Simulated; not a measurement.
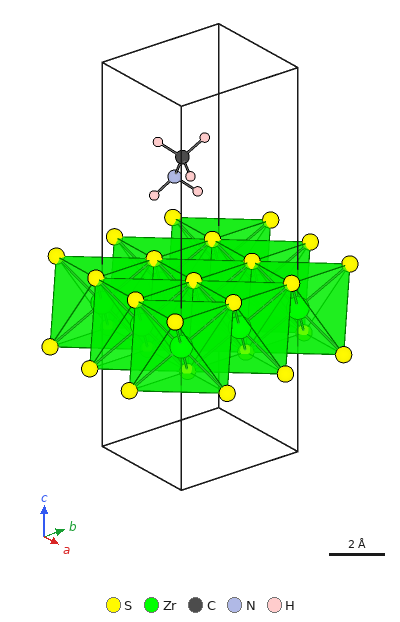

Fig. 1: The starting structure (polyhedral view of the cell of the calculation, with the vacuum cut short, seen slightly off an axis; polyhedra are completed across the faces of the cell).

# Geometry relaxation of Zr$_{4}$H$_{5}$CS$_{8}$N (part 1 of 3)

Zr$_{4}$H$_{5}$CS$_{8}$N (slab, 19 atoms in the cell), computed with DFT PBE+D3(BJ), scalar-relativistic, plane waves, PAW, no spin polarisation.

The structure derives from an entry of the Crystallography Open Database. The input holds or restrains some coordinates. It belongs to a series of runs on one base structure; here: 1 MeNH2 a cell, tilted, over a top S site.

**Output**
```
Engine: dft, aarch64-unknown-linux-gnu
Pseudopotentials: kind: paw
Pseudopotential: S, paw, valence charge 6, recommended cutoff 420 eV (normal), S.paw
Pseudopotential: Zr, paw, valence charge 12, recommended cutoff 420 eV (normal), Zr.paw
Pseudopotential: C, paw, valence charge 4, recommended cutoff 420 eV (normal), C.paw
Pseudopotential: N, paw, valence charge 5, recommended cutoff 420 eV (normal), N.paw
Pseudopotential: H, paw, valence charge 1, recommended cutoff 420 eV (normal), H.paw
Functional definition: PBE
  parameter kappa = 0.804
  parameter beta = 0.06672455060314922
  exchange = pbe_x(kappa = kappa, mu = beta*pi^2/3)
  correlation = pbe_c(beta = beta)
Crystal: 19 atoms, lattice volume = 1062.049 Å³
Basis set: ecut = 420 eV, 20705 PW (Γ), exchange–correlation on 100×100×320 points (8 copies of the dense FFT grid, shifted against one another)
Bands: 74, of which v1, the nominal top of the filled ones, is band 55 counted from 1 (54 counted from 0)
Symmetry: 1 space group operations
Space group: P1 (ITA 1), of the structure as read, at distance tolerance 1.0e-4 Å
k-points: 5 of 9 (time reversal used)
Non-local potential: S, projectors of the file, l = 0: 2, l = 1: 2, l = 2: 2
Non-local potential: Zr, projectors of the file, l = 0: 3, l = 1: 2, l = 2: 2, l = 3: 2
Non-local potential: C, projectors of the file, l = 0: 2, l = 1: 2, l = 2: 1
Non-local potential: N, projectors of the file, l = 0: 2, l = 1: 2, l = 2: 1
Non-local potential: H, projectors of the file, l = 0: 2, l = 1: 1
PAW form: soft (Blöchl's): semilocal exchange-correlation on the pseudo side does not see the compensation charge
PAW one-centre angular grid: S, 110 points (default); XC on 64 Gauss nodes
PAW one-centre angular grid: Zr, 590 points (default); XC on 64 Gauss nodes
PAW one-centre angular grid: C, 110 points (default); XC on 64 Gauss nodes
PAW one-centre angular grid: N, 110 points (default); XC on 64 Gauss nodes
PAW one-centre angular grid: H, 110 points (default); XC on 64 Gauss nodes
Initial density: superposition of atomic densities (neutral atoms: chi_scale 0, normalization atom), corrected by the library's trained network
Initial wavefunctions: pseudopotential atomic-orbital guess
Functional: x = pbe(κ = 0.804, μ = 0.2195149727645171), c = pbe(β = 0.06672455060314922)
SCF iter   1: F=—  HF=-24689.182359 eV  |F-HF|=—  |Δ(HF+E_count)|=         —  Δρ=2.49e-3  dr2=3.19e-1  ethr=1.77e-3  p=0.197 e·Å  D=3.36e-2 V/Å  ΔV_dip=-0.78 eV  dr2_dipole=6.18e-2  V_vac-E_F(+/−)=5.02/5.80 eV  ⟨swp⟩=6.4  Hψ=1505  notcnv=0  defer=10
efield: sawtooth ramp at fractional position 0.9890 (placed from the atoms, in the widest stretch of the axis that holds none; the zero of the levels goes with the place), width 0.0400; the density the first Hamiltonian is built on has a dipole p = 0.197 e·Å; the dipole correction subtracts the counter field D = 3.36e-2 V/Å, which shifts the + side's vacuum level by -0.78 eV against the − side's; the planar-averaged density in the ramp window peaks in size at 3.1e-5 e/Å³
preconditioner: auto → Resta (q_TF=auto, 1.870 Å⁻¹)  ε∞=2.4  [insulator: Δε(μ)=1.042 eV  Ē_g=8.510 eV  σ=0.050 eV  W_gap=1.00  n_scr=108 (ndim 8)  ℏωp=10.1 eV  f_vac=0.661  D(μ)=0.00/eV (n_scr^D=0)  ε∞_Penn≈2.4  vacuum switching on, ρ_ref=5.3e-3 e/Å³]
SCF iter   2: F=—  HF=-24689.106201 eV  |F-HF|=—  |Δ(HF+E_count)|=   7.62e-2  Δρ=2.30e-3  dr2=1.86e-1  ethr=2.90e-4  p=-0.017 e·Å  D=-2.96e-3 V/Å  ΔV_dip=0.07 eV  dr2_dipole=2.07e-2  V_vac-E_F(+/−)=5.43/5.36 eV  ⟨swp⟩=3.0  Hψ=675  notcnv=0  defer=70
SCF iter   3: F=—  HF=-24689.086585 eV  |F-HF|=—  |Δ(HF+E_count)|=   1.96e-2  Δρ=9.19e-4  dr2=5.70e-2  ethr=1.69e-4  p=0.053 e·Å  D=9.01e-3 V/Å  ΔV_dip=-0.21 eV  dr2_dipole=1.68e-2  V_vac-E_F(+/−)=5.40/5.60 eV  ⟨swp⟩=2.8  Hψ=610  notcnv=0  defer=47
SCF iter   4: F=—  HF=-24689.077039 eV  |F-HF|=—  |Δ(HF+E_count)|=   9.55e-3  Δρ=4.65e-4  dr2=6.74e-3  ethr=5.18e-5  p=-0.004 e·Å  D=-7.49e-4 V/Å  ΔV_dip=0.02 eV  dr2_dipole=2.09e-4  V_vac-E_F(+/−)=5.50/5.48 eV  ⟨swp⟩=2.0  Hψ=428  notcnv=0  defer=47
SCF iter   5: F=—  HF=-24689.076586 eV  |F-HF|=—  |Δ(HF+E_count)|=   4.54e-4  Δρ=3.36e-4  dr2=1.76e-3  ethr=6.13e-6  p=-0.018 e·Å  D=-3.09e-3 V/Å  ΔV_dip=0.07 eV  dr2_dipole=3.06e-4  V_vac-E_F(+/−)=5.52/5.45 eV  ⟨swp⟩=2.0  Hψ=575  notcnv=0  defer=52
SCF iter   6: F=—  HF=-24689.076599 eV  |F-HF|=—  |Δ(HF+E_count)|=   1.32e-5  Δρ=1.03e-4  dr2=2.03e-4  ethr=1.60e-6  p=-0.007 e·Å  D=-1.27e-3 V/Å  ΔV_dip=0.03 eV  dr2_dipole=3.06e-6  V_vac-E_F(+/−)=5.50/5.47 eV  ⟨swp⟩=2.0  Hψ=456  notcnv=0  defer=52
SCF iter   7: F=—  HF=-24689.076649 eV  |F-HF|=—  |Δ(HF+E_count)|=   4.98e-5  Δρ=5.89e-5  dr2=1.03e-4  ethr=1.85e-7  p=-0.007 e·Å  D=-1.16e-3 V/Å  ΔV_dip=0.03 eV  dr2_dipole=4.67e-6  V_vac-E_F(+/−)=5.50/5.48 eV  ⟨swp⟩=2.4  Hψ=429  notcnv=0  defer=52
SCF iter   8: F=-24689.076637 eV  HF=-24689.076660 eV  |F-HF|=2.31e-5  |Δ(HF+E_count)|=   1.19e-5  Δρ=2.73e-5  dr2=2.75e-5  ethr=3.64e-8  p=-0.007 e·Å  D=-1.12e-3 V/Å  ΔV_dip=0.03 eV  dr2_dipole=3.38e-6  V_vac-E_F(+/−)=5.50/5.48 eV  ⟨swp⟩=21.6  Hψ=3830  notcnv=0
SCF 1 converged in 8 iterations: F = -24689.076637 eV  dr2 = 2.75e-5
  greatest PAW one-centre occupation: 0.995 electrons in one spin orbital (limit 2), on the Zr atom at site 4 (counted from 0), in its partial waves of l = 0
relax step   1: F+E_penalty+E_count = -24689.07663731 eV  Δ(F+E_penalty+E_count) = +0.000e0 eV  max|allowed force component| = 8.725e-1 eV/Å  Δτ_max = 0.0000 Å  (8 SCF iters, dr2 threshold 4.00e-5 eV, accepted)
Initial density: handed on by an earlier stage of this run
Initial wavefunctions: those handed on with the density
iter 1 solved again at ethr=2.41e-4 eV; its pass at ethr=3.10e-3 eV (dr2=2.65e-1 eV) is discarded
SCF iter   1: F=—  HF=-24689.198851 eV  |F-HF|=—  |Δ(HF+E_count)|=         —  Δρ=7.60e-3  dr2=2.77e-1  ethr=2.41e-4  p=-0.007 e·Å  D=-1.12e-3 V/Å  ΔV_dip=0.03 eV  dr2_dipole=4.35e-3  V_vac-E_F(+/−)=5.58/5.56 eV  ⟨swp⟩=2.0  Hψ=1293  notcnv=0  defer=60
efield: sawtooth ramp at fractional position 0.9890 (handed on by an earlier solve), width 0.0400; the density the first Hamiltonian is built on has a dipole p = -0.007 e·Å; the dipole correction subtracts the counter field D = -1.12e-3 V/Å, which shifts the + side's vacuum level by +0.03 eV against the − side's; the planar-averaged density in the ramp window peaks in size at 6.4e-7 e/Å³
preconditioner: auto → Resta (q_TF=auto, 1.870 Å⁻¹)  ε∞=2.4  [insulator: Δε(μ)=0.446 eV  Ē_g=8.368 eV  σ=0.050 eV  W_gap=1.00  n_scr=108 (ndim 8)  ℏωp=10.1 eV  f_vac=0.659  D(μ)=0.00/eV (n_scr^D=0)  ε∞_Penn≈2.4  vacuum switching on, ρ_ref=5.1e-3 e/Å³]
SCF iter   2: F=—  HF=-24689.157839 eV  |F-HF|=—  |Δ(HF+E_count)|=   4.10e-2  Δρ=3.82e-3  dr2=1.18e-1  ethr=2.41e-4  p=-0.074 e·Å  D=-1.26e-2 V/Å  ΔV_dip=0.29 eV  dr2_dipole=1.62e-2  V_vac-E_F(+/−)=5.65/5.36 eV  ⟨swp⟩=2.0  Hψ=499  notcnv=0  defer=60
preconditioner: auto → LDOS  [insulator: Δε(μ)=0.129 eV  Ē_g=8.358 eV  σ=0.050 eV  W_gap=0.93  n_scr=108 (ndim 8)  ℏωp=10.1 eV  f_vac=0.659  D(μ)=2.81/eV (n_scr^D=4)  ε∞_Penn≈2.4  β→1.0]
SCF iter   3: F=—  HF=-24689.149501 eV  |F-HF|=—  |Δ(HF+E_count)|=   8.34e-3  Δρ=9.85e-4  dr2=9.12e-3  ethr=1.08e-4  p=-0.044 e·Å  D=-7.44e-3 V/Å  ΔV_dip=0.17 eV  dr2_dipole=3.24e-5  V_vac-E_F(+/−)=5.62/5.45 eV  ⟨swp⟩=2.0  Hψ=628  notcnv=0  defer=61
SCF iter   4: F=—  HF=-24689.154628 eV  |F-HF|=—  |Δ(HF+E_count)|=   5.13e-3  Δρ=6.33e-4  dr2=2.73e-2  ethr=8.29e-6  p=-0.055 e·Å  D=-9.44e-3 V/Å  ΔV_dip=0.22 eV  dr2_dipole=6.44e-3  V_vac-E_F(+/−)=5.60/5.38 eV  ⟨swp⟩=2.0  Hψ=503  notcnv=0  defer=61
SCF iter   5: F=—  HF=-24689.152025 eV  |F-HF|=—  |Δ(HF+E_count)|=   2.60e-3  Δρ=2.74e-4  dr2=1.89e-3  ethr=8.29e-6  p=-0.035 e·Å  D=-5.94e-3 V/Å  ΔV_dip=0.14 eV  dr2_dipole=4.60e-6  V_vac-E_F(+/−)=5.59/5.45 eV  ⟨swp⟩=2.0  Hψ=434  notcnv=0  defer=61
SCF iter   6: F=—  HF=-24689.151880 eV  |F-HF|=—  |Δ(HF+E_count)|=   1.45e-4  Δρ=1.03e-4  dr2=2.47e-4  ethr=1.72e-6  p=-0.039 e·Å  D=-6.59e-3 V/Å  ΔV_dip=0.15 eV  dr2_dipole=3.90e-5  V_vac-E_F(+/−)=5.60/5.44 eV  ⟨swp⟩=2.0  Hψ=501  notcnv=0  defer=61
SCF iter   7: F=—  HF=-24689.151907 eV  |F-HF|=—  |Δ(HF+E_count)|=   2.75e-5  Δρ=5.15e-5  dr2=8.28e-5  ethr=2.25e-7  p=-0.036 e·Å  D=-6.14e-3 V/Å  ΔV_dip=0.14 eV  dr2_dipole=2.44e-6  V_vac-E_F(+/−)=5.60/5.45 eV  ⟨swp⟩=2.0  Hψ=448  notcnv=0  defer=61
SCF iter   8: F=-24689.151906 eV  HF=-24689.151901 eV  |F-HF|=5.14e-6  |Δ(HF+E_count)|=   6.89e-6  Δρ=1.61e-5  dr2=3.61e-6  ethr=4.33e-8  p=-0.036 e·Å  D=-6.13e-3 V/Å  ΔV_dip=0.14 eV  dr2_dipole=9.61e-8  V_vac-E_F(+/−)=5.60/5.45 eV  ⟨swp⟩=22.4  Hψ=3903  notcnv=0
SCF 2 converged in 8 iterations: F = -24689.151906 eV  dr2 = 3.61e-6
relax step   2: F+E_penalty+E_count = -24689.15190564 eV  Δ(F+E_penalty+E_count) = -7.527e-2 eV  max|allowed force component| = 4.160e-1 eV/Å  Δτ_max = 0.1937 Å  (8 SCF iters, dr2 threshold 4.76e-5 eV, accepted)
[... from here on the SCF iterations and repeated set-up lines of each step are left out, up to the last step ...]
SCF 3 converged in 8 iterations: F = -24689.176724 eV  dr2 = 7.85e-6
relax step   3: F+E_penalty+E_count = -24689.17672361 eV  Δ(F+E_penalty+E_count) = -2.482e-2 eV  max|allowed force component| = 2.128e-1 eV/Å  Δτ_max = 0.1566 Å  (8 SCF iters, dr2 threshold 1.08e-5 eV, accepted)
SCF 4 converged in 7 iterations: F = -24689.190337 eV  dr2 = 3.78e-6
relax step   4: F+E_penalty+E_count = -24689.19033714 eV  Δ(F+E_penalty+E_count) = -1.361e-2 eV  max|allowed force component| = 2.080e-1 eV/Å  Δτ_max = 0.1982 Å  (7 SCF iters, dr2 threshold 1.03e-5 eV, accepted)
SCF 5 converged in 8 iterations: F = -24689.201200 eV  dr2 = 2.05e-6
relax step   5: F+E_penalty+E_count = -24689.20119971 eV  Δ(F+E_penalty+E_count) = -1.086e-2 eV  max|allowed force component| = 2.317e-1 eV/Å  Δτ_max = 0.1951 Å  (8 SCF iters, dr2 threshold 1.13e-5 eV, accepted)
SCF 6 converged in 7 iterations: F = -24689.214863 eV  dr2 = 1.86e-5
relax step   6: F+E_penalty+E_count = -24689.21486275 eV  Δ(F+E_penalty+E_count) = -1.366e-2 eV  max|allowed force component| = 2.309e-1 eV/Å  Δτ_max = 0.1950 Å  (7 SCF iters, dr2 threshold 5.13e-5 eV, accepted)
SCF 7 converged in 7 iterations: F = -24689.232159 eV  dr2 = 1.46e-5
relax step   7: F+E_penalty+E_count = -24689.23215901 eV  Δ(F+E_penalty+E_count) = -1.730e-2 eV  max|allowed force component| = 2.280e-1 eV/Å  Δτ_max = 0.1949 Å  (7 SCF iters, dr2 threshold 5.30e-5 eV, accepted)
SCF 8 converged in 7 iterations: F = -24689.247810 eV  dr2 = 1.13e-5
relax step   8: F+E_penalty+E_count = -24689.24780974 eV  Δ(F+E_penalty+E_count) = -1.565e-2 eV  max|allowed force component| = 1.849e-1 eV/Å  Δτ_max = 0.1942 Å  (7 SCF iters, dr2 threshold 5.07e-5 eV, accepted)
SCF 9 converged in 7 iterations: F = -24689.258783 eV  dr2 = 6.08e-6
relax step   9: F+E_penalty+E_count = -24689.25878266 eV  Δ(F+E_penalty+E_count) = -1.097e-2 eV  max|allowed force component| = 1.083e-1 eV/Å  Δτ_max = 0.1943 Å  (7 SCF iters, dr2 threshold 2.25e-5 eV, accepted)
SCF 10 converged in 8 iterations: F = -24689.264728 eV  dr2 = 8.27e-7
relax step  10: F+E_penalty+E_count = -24689.26472753 eV  Δ(F+E_penalty+E_count) = -5.945e-3 eV  max|allowed force component| = 1.330e-1 eV/Å  Δτ_max = 0.1904 Å  (8 SCF iters, dr2 threshold 4.03e-6 eV, accepted)
SCF 11 converged in 8 iterations: F = -24689.267896 eV  dr2 = 2.04e-6
relax step  11: F+E_penalty+E_count = -24689.26789606 eV  Δ(F+E_penalty+E_count) = -3.169e-3 eV  max|allowed force component| = 2.179e-1 eV/Å  Δτ_max = 0.1952 Å  (8 SCF iters, dr2 threshold 6.07e-6 eV, accepted)
SCF 12 converged in 6 iterations: F = -24689.272501 eV  dr2 = 2.00e-5
relax step  12: F+E_penalty+E_count = -24689.27250143 eV  Δ(F+E_penalty+E_count) = -4.605e-3 eV  max|allowed force component| = 1.225e-1 eV/Å  Δτ_max = 0.0744 Å  (6 SCF iters, dr2 threshold 4.75e-5 eV, accepted)
SCF 13 converged in 9 iterations: F = -24689.276347 eV  dr2 = 1.93e-7
relax step  13: F+E_penalty+E_count = -24689.27634705 eV  Δ(F+E_penalty+E_count) = -3.846e-3 eV  max|allowed force component| = 5.532e-2 eV/Å  Δτ_max = 0.1376 Å  (9 SCF iters, dr2 threshold 4.74e-6 eV, accepted)
SCF 14 converged in 11 iterations: F = -24689.278078 eV  dr2 = 2.18e-8
relax step  14: F+E_penalty+E_count = -24689.27807778 eV  Δ(F+E_penalty+E_count) = -1.731e-3 eV  max|allowed force component| = 6.454e-2 eV/Å  Δτ_max = 0.1727 Å  (11 SCF iters, accepted)
SCF iter   1: F=—  HF=-24689.278573 eV  |F-HF|=—  |Δ(HF+E_count)|=         —  Δρ=5.77e-4  dr2=1.25e-3  ethr=2.15e-5  p=-0.064 e·Å  D=-1.08e-2 V/Å  ΔV_dip=0.25 eV  dr2_dipole=1.01e-7  V_vac-E_F(+/−)=5.75/5.50 eV  ⟨swp⟩=3.0  Hψ=677  notcnv=0  defer=23
efield: sawtooth ramp at fractional position 0.9890 (handed on by an earlier solve), width 0.0400; the density the first Hamiltonian is built on has a dipole p = -0.064 e·Å; the dipole correction subtracts the counter field D = -1.08e-2 V/Å, which shifts the + side's vacuum level by +0.25 eV against the − side's; the planar-averaged density in the ramp window peaks in size at 9.5e-7 e/Å³
preconditioner: auto → Resta (q_TF=auto, 1.870 Å⁻¹)  ε∞=2.4  [insulator: Δε(μ)=0.334 eV  Ē_g=8.381 eV  σ=0.050 eV  W_gap=1.00  n_scr=108 (ndim 8)  ℏωp=10.1 eV  f_vac=0.664  D(μ)=0.00/eV (n_scr^D=0)  ε∞_Penn≈2.4  vacuum switching on, ρ_ref=5.1e-3 e/Å³]
SCF iter   2: F=—  HF=-24689.278476 eV  |F-HF|=—  |Δ(HF+E_count)|=   9.77e-5  Δρ=2.89e-4  dr2=3.10e-4  ethr=1.14e-6  p=-0.064 e·Å  D=-1.09e-2 V/Å  ΔV_dip=0.25 eV  dr2_dipole=3.89e-6  V_vac-E_F(+/−)=5.75/5.50 eV  ⟨swp⟩=2.0  Hψ=575  notcnv=0  defer=23
SCF iter   3: F=—  HF=-24689.278577 eV  |F-HF|=—  |Δ(HF+E_count)|=   1.02e-4  Δρ=1.66e-4  dr2=8.51e-4  ethr=2.82e-7  p=-0.068 e·Å  D=-1.16e-2 V/Å  ΔV_dip=0.27 eV  dr2_dipole=1.95e-4  V_vac-E_F(+/−)=5.75/5.49 eV  ⟨swp⟩=3.0  Hψ=506  notcnv=0  defer=23  recentre
SCF iter   4: F=—  HF=-24689.278484 eV  |F-HF|=—  |Δ(HF+E_count)|=   9.26e-5  Δρ=2.42e-5  dr2=1.02e-5  ethr=2.82e-7  p=-0.064 e·Å  D=-1.09e-2 V/Å  ΔV_dip=0.25 eV  dr2_dipole=1.24e-6  V_vac-E_F(+/−)=5.75/5.50 eV  ⟨swp⟩=2.0  Hψ=501  notcnv=0  defer=23
SCF iter   5: F=—  HF=-24689.278365 eV  |F-HF|=—  |Δ(HF+E_count)|=   1.19e-4  Δρ=1.24e-5  dr2=1.92e-6  ethr=9.28e-9  p=-0.064 e·Å  D=-1.09e-2 V/Å  ΔV_dip=0.25 eV  dr2_dipole=7.43e-8  V_vac-E_F(+/−)=5.75/5.50 eV  ⟨swp⟩=2.0  Hψ=451  notcnv=0  defer=23
SCF iter   6: F=—  HF=-24689.278365 eV  |F-HF|=—  |Δ(HF+E_count)|=   2.29e-8  Δρ=3.25e-6  dr2=1.82e-7  ethr=1.75e-9  p=-0.064 e·Å  D=-1.09e-2 V/Å  ΔV_dip=0.25 eV  dr2_dipole=6.13e-9  V_vac-E_F(+/−)=5.75/5.50 eV  ⟨swp⟩=2.0  Hψ=501  notcnv=0  defer=23
SCF iter   7: F=-24689.278365 eV  HF=-24689.278365 eV  |F-HF|=3.15e-9  |Δ(HF+E_count)|=   3.69e-8  Δρ=1.48e-6  dr2=3.70e-8  ethr=9.09e-11  p=-0.064 e·Å  D=-1.09e-2 V/Å  ΔV_dip=0.25 eV  dr2_dipole=3.25e-10  V_vac-E_F(+/−)=5.75/5.50 eV  ⟨swp⟩=15.2  Hψ=2623  notcnv=0
SCF 15 converged in 7 iterations: F = -24689.278365 eV  dr2 = 3.70e-8
relax step  15: F+E_penalty+E_count = -24689.27836516 eV  Δ(F+E_penalty+E_count) = -2.874e-4 eV  max|allowed force component| = 1.466e-2 eV/Å  Δτ_max = 0.0187 Å  (7 SCF iters, accepted)
```

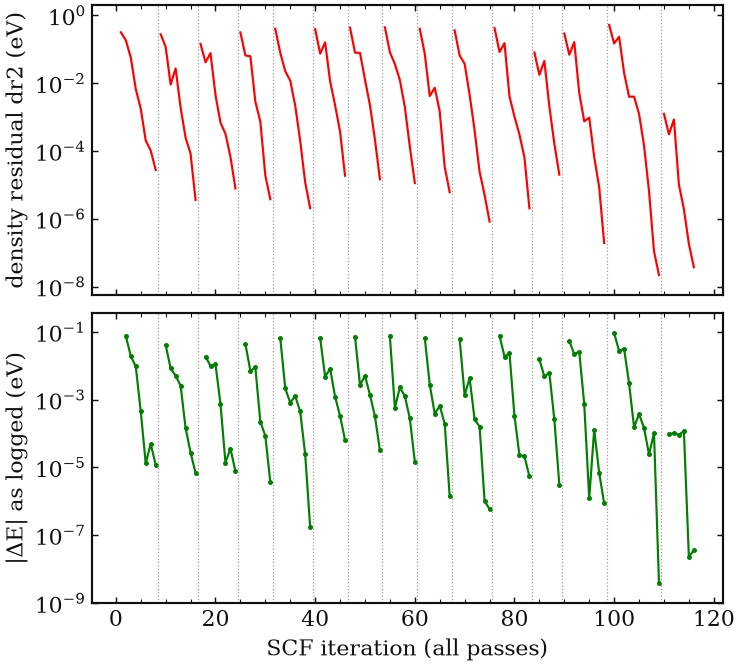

Fig. 2: Convergence of the self-consistent field: density residual dr2 and size of the energy change against the SCF iteration. The dotted lines part the SCF passes of the relaxation: geometry steps, rejected trials and re-solves on a re-selected basis. The 15 passes take 6 to 11 iterations each, 116 in all.

Run time: the PBE+D3(BJ) relaxation behind this (19 atoms in its input) took 7.5 min of wall time on 2 threads of Arm Neoverse V1, with a peak memory of 1.5 GiB. Launch command: `dft run input.yaml --threads 2 --pin off --max-ram 6144MiB --backend cpu --events-out ev --progress --plain --runs-dir out`. The host was shared, so the time is rough. The program was a development build.
